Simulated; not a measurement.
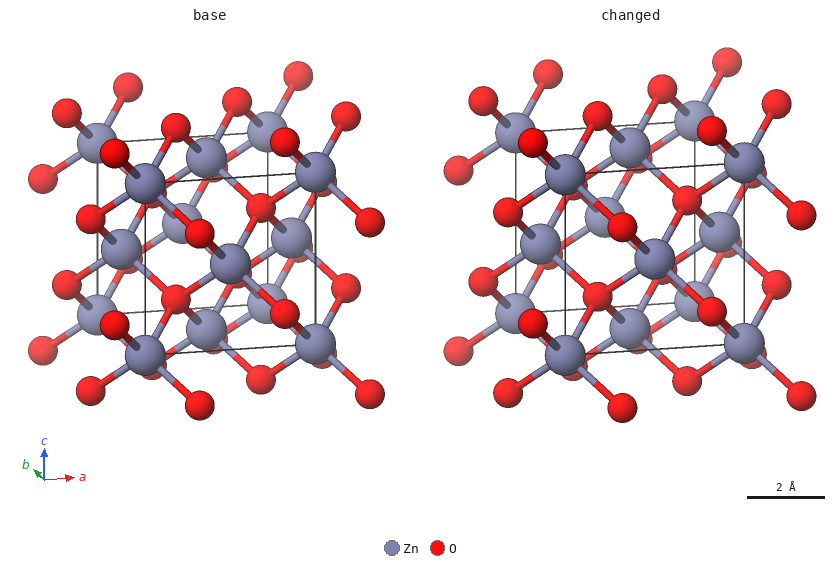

Left: a symmetric starting cell of ZnO. Right: the same structure after one change, at the same scale. The picture is a ball-and-stick view of the conventional cell (4 times the calculation's cell), seen slightly off an axis. Lengths and directions refer to the drawn axes.

Computed with DFT PBE, scalar-relativistic, plane waves, PAW. (plane-wave cutoff 420 eV; k-point mesh 10 × 10 × 10; occupations gaussian; smearing width 0.02 eV; no spin polarisation)

Q: What was changed?

A: The cell is strained by +3.7 % along b and +5.2 % across it (volume +14.7 %), the atoms keeping their fractional coordinates. No relaxation follows. The starting cell wasn't computed here and needn't be at equilibrium, so the pressure needn't be due to the change alone.

Q: And its effect?

A: Some distances before and after: O–Zn 2.004 → 2.098 Å. The space group (tolerance 0.01 Å) goes from F-43m (No. 216) to I-4m2 (No. 119). The pressure is −13.5 GPa (not all of it need come from the change, since the unchanged cell can be under pressure at this level too). The principal stresses (compression positive) are −13.0 GPa along b and −13.8 GPa across it. All forces vanish by symmetry.

The PBE single point behind this (2 atoms in its input) took 3.5 s of wall time on one thread (processor not recorded). The program was a development build.
